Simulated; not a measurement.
# Geometry relaxation of SnS

The run: geometry relaxation of SnS (4 atoms in the cell). Method and program: DFT PBE, scalar-relativistic, plane waves, PAW, no spin polarisation.

The structure derives from an entry of the Crystallography Open Database.

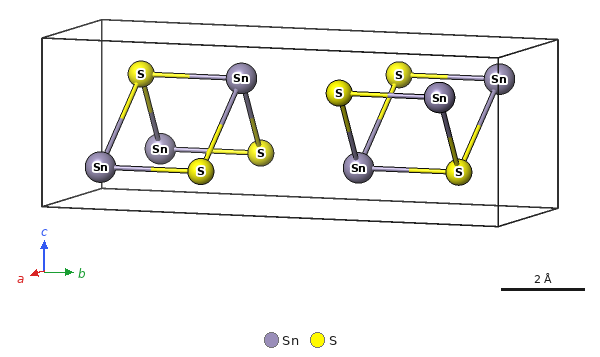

Figure 1. The starting structure (ball-and-stick view of the cell 2 times as large as that of the calculation, set on its symmetry axes, seen slightly off an axis). An atom can appear more than once, as a periodic image.

**Input file**
```yaml
crystal:
  lattice:
    - [2.0590796372, -5.9098229165, 0.0]
    - [2.0590796372, 5.9098229165, 0.0]
    - [0.0, 0.0, 4.1190738607]
  atoms:
    - { symbol: Sn, position: [0.8716879225, 0.1283120775, 0.25] }
    - { symbol: Sn, position: [0.1283120775, 0.8716879225, 0.75] }
    - { symbol: S, position: [0.6517099006, 0.3482900994, 0.25] }
    - { symbol: S, position: [0.3482900994, 0.6517099006, 0.75] }
basis:
  ecutwfc: 420
kpoints:
  mp_grid: { grid: [10, 10, 10] }
hamiltonian:
  xc: pbe
scf:
  occupations: { method: gaussian, width: 0.02 }
output:
  forces: true
  stress: true
  eigenvalues: true
  write_density: true
  write_potential: true
  elf: true
  volumetric_format: npy
relax:
  adjacent_minimum: "off"
  f_tol: 0.005
  max_steps: 80
  cell: { stress_tol: 0.05 }
```

Machine: 1 thread of AMD EPYC (Zen 5), 32 GiB of memory available, shared host.

Command:
```bash
dft run input.yaml --threads 1 --pin off --max-ram 2560MiB --backend cpu --events-out ev --progress --plain --runs-dir out
```

**Output**
```
Engine: dft, x86_64-unknown-linux-gnu
Pseudopotentials: kind: paw
Pseudopotential: Sn, paw, valence charge 14, recommended cutoff 420 eV (normal), Sn.paw
Pseudopotential: S, paw, valence charge 6, recommended cutoff 420 eV (normal), S.paw
Functional definition: PBE
  parameter kappa = 0.804
  parameter beta = 0.06672455060314922
  exchange = pbe_x(kappa = kappa, mu = beta*pi^2/3)
  correlation = pbe_c(beta = beta)
Crystal: 4 atoms, lattice volume = 100.248 Å³
Basis set: ecut = 420 eV, 1961 PW (Γ), exchange–correlation on 90×90×60 points (8 copies of the dense FFT grid, shifted against one another)
Bands: 24, of which v1, the nominal top of the filled ones, is band 20 counted from 1 (19 counted from 0)
Symmetry: 8 space group operations
Space group: Cmcm (ITA 63), of the structure as read, at distance tolerance 4.6e-5 Å
k-points: 186 of 1000
Non-local potential: Sn, projectors of the file, l = 0: 2, l = 1: 2, l = 2: 2, l = 3: 2
Non-local potential: S, projectors of the file, l = 0: 2, l = 1: 2, l = 2: 2
PAW form: soft (Blöchl's): semilocal exchange-correlation on the pseudo side does not see the compensation charge
PAW one-centre angular grid: Sn, 590 points (default); XC on 64 Gauss nodes
PAW one-centre angular grid: S, 110 points (default); XC on 64 Gauss nodes
Initial density: superposition of atomic densities (neutral atoms: chi_scale 0, normalization atom), corrected by the library's trained network
Initial wavefunctions: pseudopotential atomic-orbital guess
Functional: x = pbe(κ = 0.804, μ = 0.2195149727645171), c = pbe(β = 0.06672455060314922)
SCF iter   1: F=—  HF=-13854.307321 eV  |F-HF|=—  |Δ(HF+E_count)|=         —  Δρ=1.27e-3  dr2=1.55e-3  ethr=1.77e-3  ⟨swp⟩=6.9  Hψ=22315  notcnv=0
preconditioner: auto → Resta (q_TF=auto, 2.341 Å⁻¹)  ε∞=3.1  [insulator: Δε(μ)=0.386 eV  Ē_g=16.139 eV  σ=0.020 eV  W_gap=1.00  n_scr=26 (ndim 8)  ℏωp=23.5 eV  f_vac=0.000  D(μ)=0.00/eV (n_scr^D=0)  ε∞_Penn≈3.1]
SCF iter   2: F=—  HF=-13854.306212 eV  |F-HF|=—  |Δ(HF+E_count)|=   1.11e-3  Δρ=6.74e-4  dr2=3.08e-4  ethr=3.89e-6  ⟨swp⟩=2.1  Hψ=10292  notcnv=0
SCF iter   3: F=—  HF=-13854.306393 eV  |F-HF|=—  |Δ(HF+E_count)|=   1.81e-4  Δρ=2.95e-4  dr2=5.58e-5  ethr=7.69e-7  ⟨swp⟩=2.0  Hψ=8134  notcnv=0
SCF iter   4: F=—  HF=-13854.306378 eV  |F-HF|=—  |Δ(HF+E_count)|=   1.48e-5  Δρ=6.61e-5  dr2=4.46e-6  ethr=1.39e-7  ⟨swp⟩=2.0  Hψ=6239  notcnv=0
SCF iter   5: F=—  HF=-13854.306381 eV  |F-HF|=—  |Δ(HF+E_count)|=   2.89e-6  Δρ=1.70e-5  dr2=3.67e-7  ethr=1.11e-8  ⟨swp⟩=3.0  Hψ=8149  notcnv=0
SCF iter   6: F=-13854.306381 eV  HF=-13854.306381 eV  |F-HF|=1.06e-9  |Δ(HF+E_count)|=   8.03e-8  Δρ=4.27e-6  dr2=1.92e-8  ethr=2.50e-10  ⟨swp⟩=10.5  Hψ=34414  notcnv=0
SCF 1 converged in 6 iterations: F = -13854.306381 eV  dr2 = 1.92e-8
  greatest PAW one-centre occupation: 0.992 electrons in one spin orbital (limit 2), on the Sn atom at site 1 (counted from 0), in its partial waves of l = 2
relax step   1: F+E_penalty+E_count = -13854.30638075 eV  Δ(F+E_penalty+E_count) = +0.000e0 eV  max|allowed force component| = 2.141e-3 eV/Å  Δτ_max = 0.0000 Å  P = +0.003 GPa  Ω = 100.248 Å³  (6 SCF iters, dr2 threshold 1.00e-7 eV, accepted)
Initial density: handed on by an earlier stage of this run
Initial wavefunctions: pseudopotential atomic-orbital guess (no wavefunctions were taken with the density)
iter 1 solved again at ethr=2.33e-7 eV; its pass at ethr=3.10e-3 eV (dr2=9.31e-5 eV) is discarded
SCF iter   1: F=—  HF=-13854.306466 eV  |F-HF|=—  |Δ(HF+E_count)|=         —  Δρ=3.97e-6  dr2=1.46e-8  ethr=2.33e-7  ⟨swp⟩=3.1  Hψ=33708  notcnv=0
eigensolver tolerance schedule: the retry pair's looser diagonalisation over-reported the residual by 6396.45 of it (diagonalisation noise at 0.92 of the residual, at the tolerance the schedule requests for it); recorded, not acted on — ethr = c·dr2/N_el stays at c = 1.0e-1
preconditioner: auto → Resta (q_TF=auto, 2.341 Å⁻¹)  ε∞=3.1  [insulator: Δε(μ)=0.389 eV  Ē_g=16.146 eV  σ=0.020 eV  W_gap=1.00  n_scr=26 (ndim 8)  ℏωp=23.5 eV  f_vac=0.000  D(μ)=0.00/eV (n_scr^D=0)  ε∞_Penn≈3.1]
SCF iter   2: F=—  HF=-13854.306381 eV  |F-HF|=—  |Δ(HF+E_count)|=   8.52e-5  Δρ=2.53e-6  dr2=6.42e-9  ethr=3.64e-11  ⟨swp⟩=3.9  Hψ=11846  notcnv=0
SCF iter   3: F=—  HF=-13854.306381 eV  |F-HF|=—  |Δ(HF+E_count)|=   3.21e-9  Δρ=9.80e-7  dr2=1.42e-9  ethr=1.60e-11  ⟨swp⟩=2.0  Hψ=8184  notcnv=0
SCF iter   4: F=—  HF=-13854.306381 eV  |F-HF|=—  |Δ(HF+E_count)|=  4.26e-10  Δρ=4.70e-7  dr2=2.75e-10  ethr=3.55e-12  ⟨swp⟩=2.0  Hψ=5552  notcnv=0
SCF iter   5: F=-13854.306381 eV  HF=-13854.306381 eV  |F-HF|=2.18e-11  |Δ(HF+E_count)|=  1.69e-10  Δρ=1.32e-7  dr2=2.66e-11  ethr=1.00e-12  ⟨swp⟩=4.8  Hψ=23061  notcnv=0
SCF 2 converged in 5 iterations: F = -13854.306381 eV  dr2 = 2.66e-11
relax step   2: F+E_penalty+E_count = -13854.30638076 eV  Δ(F+E_penalty+E_count) = -7.492e-9 eV  max|allowed force component| = 2.150e-3 eV/Å  Δτ_max = 0.0000 Å  P = +0.003 GPa  Ω = 100.248 Å³  stress off target by 2.79e-2 GPa  SCF on the basis re-selected at this cell (its energy is not comparable with the rows above)  (5 SCF iters)
```

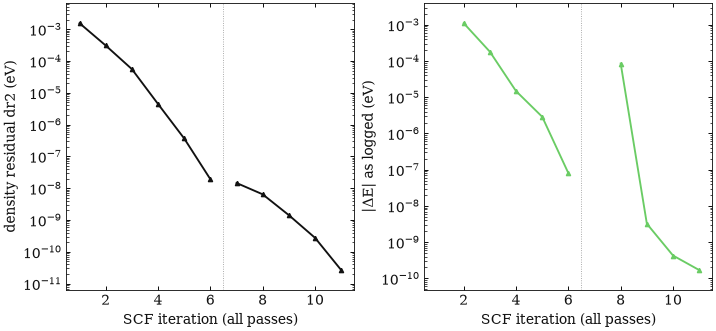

Figure 2. Convergence of the self-consistent field: density residual dr2 and size of the energy change against the SCF iteration. The dotted lines part the SCF passes of the relaxation: geometry steps, rejected trials and re-solves on a re-selected basis. The passes take 6 and 5 iterations.

```
basis re-selected at this cell: Δ(F+E_penalty+E_count) = -7.492e-9 eV, ΔP = -0.000 GPa vs the last step (what re-selecting the basis moved, of the pressure what is left beyond the Pulay correction that the steps carried, after the strain that the cell walked since its last selection, with what the two solves' SCF thresholds leave and, on support functions, any second-order correction that the steps lacked; it is no measure of the basis error at this ecutwfc). This SCF's stress stands 2.79e-2 GPa from its target on what of the cell is left free (relax.cell.stress_tol is 5.00e-2 GPa) and its largest allowed force component is 2.15e-3 eV/Å (relax.f_tol is 5.00e-3 eV/Å): within both
SCF converged after 5 iterations
Free energy (F): -13854.306381 eV
Harris-Foulkes:  -13854.306381 eV  (|F-HF|=2.18e-11)
Internal energy: -13854.306381 eV  (E = F + TS)
E sigma→0 (E₀):  -13854.306381 eV
Fermi energy:    8.109083 eV
--- Per-component energies (eV) ---
  E_band       = -218.949548
  E_kinetic    = 582.215358
  E_local      = -2218.908965  (includes V_loc(G=0)·N_el)
  E_nonlocal   = -8.492109
  E_hartree    = 1251.853296
  E_xc         = -960.085474
  E_vxc        = -367.108591  (∫ρ·V_xc dr)
  E_paw        = -9467.074290  (= ΣΔE_a)
  E_vpaw       = -710.361847  (= ΣTr[D̂ρ^β])
  E_aug_tail   = 0.000002  (compensation charges beyond the density's cutoff)
  E_ewald      = -3033.814199
  E_smearing   = -0.000000  (= −TS)
  E_closure    = -0.000000  (closes the sum)
  Σ components = -13854.306381   (vs F -13854.306381, Δ=0.00e0)
--- Forces (eV/Å), atoms counted from 1 ---
  atom   1  Sn    -0.00000000     0.00215005     0.00000000
  atom   2  Sn     0.00000000    -0.00215005    -0.00000000
  atom   3  S      0.00000000     0.00088719    -0.00000000
  atom   4  S     -0.00000000    -0.00088719     0.00000000
  max |Σ_I F_I| component: 6.94e-18 eV/Å
--- Stress (GPa, compression-positive) ---
       -0.013203      -0.000000       0.000000
       -0.000000       0.027931      -0.000000
        0.000000      -0.000000      -0.007196
  P = ⅓ Tr σ = 0.0025 GPa (0.025 kbar)
--- Band table (eV; the first three rows and the last of 186) ---
  k-point 0: bands = ["-13.5071", "-13.5036", "-13.4845", "-13.4824", "-13.4684", "-13.4604", "-13.4425", "-13.4362", "-13.4317", "-13.4078", "-5.7987", "-4.1326", "1.8198", "2.5995", "3.1648", "4.2740", "4.5274", "5.5236", "5.8889", "7.2584", "11.5336", "11.9780", "12.0186", "12.7882"]
  k-point 1: bands = ["-13.5053", "-13.5025", "-13.4856", "-13.4836", "-13.4683", "-13.4586", "-13.4422", "-13.4357", "-13.4315", "-13.4094", "-5.7432", "-4.1345", "1.5964", "2.5592", "3.0497", "4.4628", "4.6004", "5.5809", "6.0624", "7.1931", "11.4821", "11.6445", "12.1407", "12.2548"]
  k-point 2: bands = ["-13.5011", "-13.4999", "-13.4883", "-13.4869", "-13.4667", "-13.4542", "-13.4419", "-13.4345", "-13.4311", "-13.4138", "-5.5812", "-4.1553", "1.1430", "2.1875", "3.1044", "4.8124", "4.8222", "5.7347", "6.4649", "7.0221", "10.9220", "10.9475", "11.1623", "12.2432"]
  k-point 185: bands = ["-13.4930", "-13.4930", "-13.4928", "-13.4928", "-13.4617", "-13.4617", "-13.4331", "-13.4331", "-13.4219", "-13.4219", "-4.6466", "-4.6466", "0.2391", "0.2391", "5.7777", "5.7777", "5.8249", "5.8249", "6.9074", "6.9074", "9.6542", "9.6542", "10.2601", "10.2601"]
--- Relaxed structure (1 steps of the walk, 1 accepted, 1 SCFs on fresh bases) ---
  F+E_penalty+E_count = -13854.30638076 eV   max|allowed force component| = 2.150e-3 eV/Å   (the final SCF, on the basis selected at the relaxed cell)
  cell:  # Å, volume = 100.2483 Å³
    - [2.0590796372, -5.9098229165, 0.0]
    - [2.0590796372, 5.9098229165, 0.0]
    - [0.0, 0.0, 4.1190738607]
  atoms:
    - { symbol: Sn, position: [0.8716879225, 0.1283120774999999, 0.25] }
    - { symbol: Sn, position: [0.1283120774999999, 0.8716879225, 0.75] }
    - { symbol: S, position: [0.6517099006, 0.3482900993999999, 0.25] }
    - { symbol: S, position: [0.3482900993999999, 0.6517099006, 0.75] }
```

**Trajectory as extended XYZ (Å, eV, eV/Å), 2 frames, from step=1 to step=2**
```
4
Lattice="2.0591 -5.9098 0.0000 2.0591 5.9098 0.0000 0.0000 0.0000 4.1191" Properties=species:S:1:pos:R:3:forces:R:3 step=1 energy=-13854.30638 pressure_GPa=0.00
Sn    2.0591   -4.3932    1.0298    0.0000   0.0021   0.0000
Sn    2.0591    4.3932    3.0893    0.0000  -0.0021   0.0000
S     2.0591   -1.7932    1.0298    0.0000   0.0009   0.0000
S     2.0591    1.7932    3.0893    0.0000  -0.0009   0.0000
4
Lattice="2.0591 -5.9098 0.0000 2.0591 5.9098 0.0000 0.0000 0.0000 4.1191" Properties=species:S:1:pos:R:3:forces:R:3 step=2 energy=-13854.30638 pressure_GPa=0.00
Sn    2.0591   -4.3932    1.0298    0.0000   0.0022   0.0000
Sn    2.0591    4.3932    3.0893    0.0000  -0.0022   0.0000
S     2.0591   -1.7932    1.0298    0.0000   0.0009   0.0000
S     2.0591    1.7932    3.0893    0.0000  -0.0009   0.0000
```

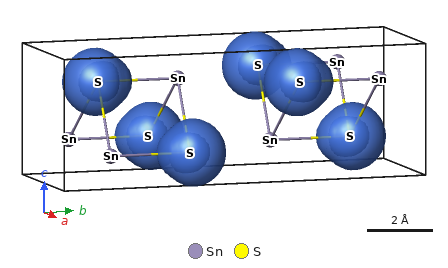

Figure 3. Isosurface of the electron localisation function at 0.8 (blue), seen slightly off an axis. Only the valence region is drawn (cores and ρ < 0.01 e/Å³ removed). Sticks mark near contacts. The outline is the cell set on symmetry axes. Profiles from the grid: Sn–S (2.60 Å): the ELF is about 0.50 at the midpoint. Sn–S (2.93 Å): the ELF peaks at about 0.85 in the valence shell of S, 0.8 Å from its nucleus, and drops to about 0.25 between the two atoms. The fields are those of the smooth PAW valence density.

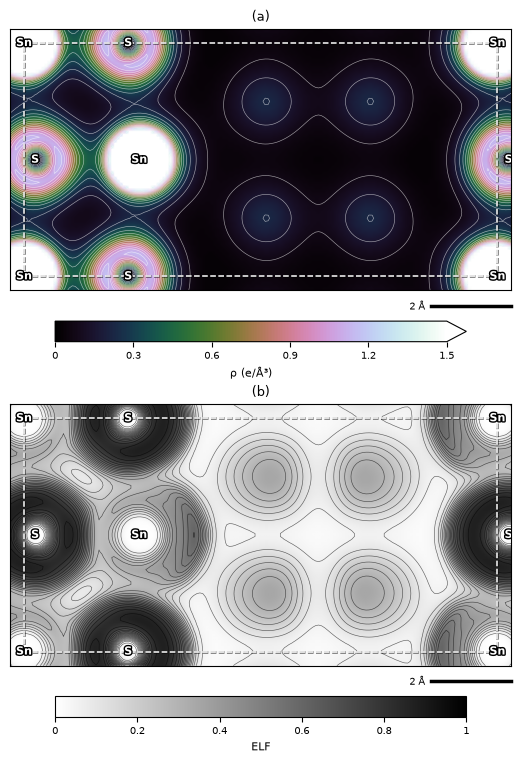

Figure 4. (a) valence pseudo-density; (b) ELF on the (101) plane of the conventional cell. Atoms in the plane: Sn and S. Sn–S (2.60 Å): the density is about 0.42 e/Å³ at the midpoint; the ELF is about 0.50 at the midpoint. Sn–S (2.93 Å): ρ is about 0.23 e/Å³ halfway; the ELF peaks at about 0.85 in the valence shell of S, 0.8 Å from its nucleus, and drops to about 0.25 between the two atoms. Away from the nuclei the density in this plane falls to 0.02 e/Å³ at its lowest.

**Results in brief**

- outcome: converged
- space group (tolerance 0.01 Å): Cmcm (63)
- electrons treated: 40
- free energy: −13854.3064 eV
- Fermi energy: 8.109 eV
- gap on the k-point mesh: 0.39 eV
- pressure: 0.00 GPa
- final volume: 100.25 Å³
- largest force (length of the vector) at the end: 0.002 eV/Å
- final cell: a = 6.258 Å, b = 6.258 Å, c = 4.119 Å, α = 90.00°, β = 90.00°, γ = 141.58°
- wall time: 19 s
- peak memory: 0.71 GiB
